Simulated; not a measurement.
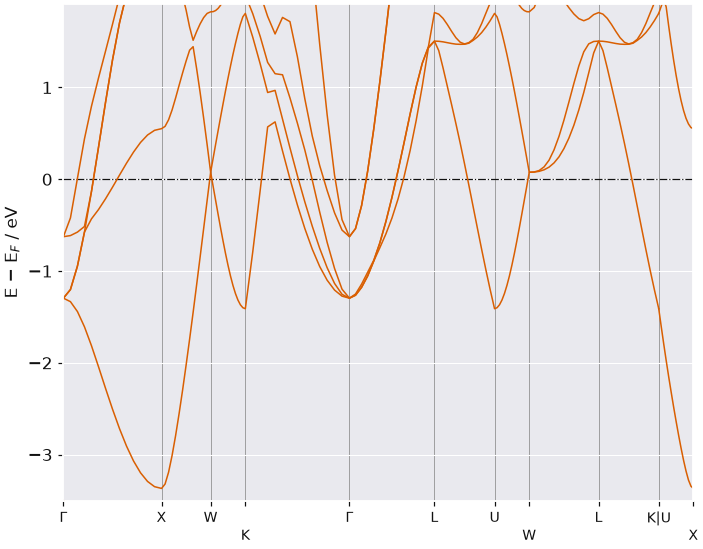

Band structure. Energies are counted from the Fermi level.

Q: Which Bravais lattice do the labels of the path belong to?

A: A face-centred cubic lattice: the path Γ–X–W–K–Γ–L–U–W–L–K|U–X runs through the special points of its Brillouin zone.

Calculation on rocksalt ZrS, space group Fm-3m, 2 atoms in the primitive cell; cubic a = 5.250 Å.

PBE, built-in PAW, no spin polarisation, no spin-orbit coupling, 9×9×9 k mesh, 420 eV cutoff, Fermi-Dirac smearing of 0.05 eV.

Q: Is there a gap at the Fermi level?

A: A metal: 5 bands cross the Fermi level along this path.

Q: Which levels at U lie nearest to the Fermi level?

A: At U the nearest levels lie 1.41 eV below and 1.81 eV above the Fermi level.

Cost: the PBE band structure behind this (2 atoms in its input) needed 0.91 s (wall time) on 2 threads of Intel Xeon 6975P-C (Granite Rapids), with a peak memory of 0.35 GiB. The host was shared, and the program was a development build.
